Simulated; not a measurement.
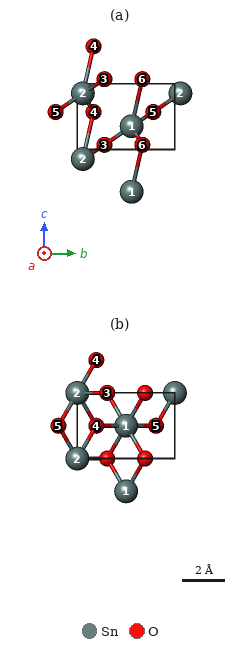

The structure of crystalline SnO₂ (set up in P1) before (top) and after (bottom) a relaxation, at one scale.

The picture is a ball-and-stick view of the cell of the calculation, seen along the a axis.

Case: all Sn atoms moved 0.8 Å in one direction; relaxed back.

Theory: DFT r2SCAN, scalar-relativistic, plane waves, PAW. Settings: plane-wave cutoff 500 eV; k-point mesh 6 × 6 × 8; occupations gaussian; smearing width 0.05 eV; no spin polarisation; cell and atoms relaxed; force threshold 0.01 eV/Å; at most 80 steps.

### What changed between the two?

The largest moves, 0.53 Å, are those of Sn1 and Sn2. Sn1 goes along [0 −1 3]. Largest moves by element: Sn 0.53 Å, O 0.27 Å. The cell stays as it was. Near-neighbour distances that change, for instance: Sn2–O5 2.808 → 2.066 Å, Sn1–O3 2.800 → 2.066 Å, Sn2–O4 1.389 → 2.066 Å, Sn1–O6 1.405 → 2.066 Å. New near contacts form, among them: Sn1–O3 (2.80 → 2.07 Å), Sn2–O5 (2.81 → 2.07 Å). Bond angles that change, for instance: O3–Sn1–O6 140.9° → 180.0°, Sn1–O5–Sn2 161.3° → 129.2°, O5–Sn1–O6 122.1° → 90.0°. Within 0.06 Å the space group is Pc at the start and P4_2/mnm at the end; at a tighter tolerance it can be lower. The energy falls by 22.145 eV per cell of the calculation in 8 accepted moves (10 points after the start). The largest force component goes from 39 to 0.00035 eV/Å. Pressure: 124.23 GPa at the start and 0.01 GPa at the end. The SCF was repeated twice at an unchanged geometry on a basis and grid sized afresh for the cell, which shifted the energy by less than 0.05 meV per cell of the calculation at most.

Time and hardware: the r2SCAN cell relaxation behind this (6 atoms in its input) took 7.4 min of wall time on 2 threads of Arm Neoverse V2, with a peak memory of 0.68 GiB. The command was `dft run input.yaml --threads 2 --pin off --max-ram 5120MiB --backend cpu --events-out ev --progress --plain --runs-dir out`. The host was shared, so the time is rough. The program was a development build.
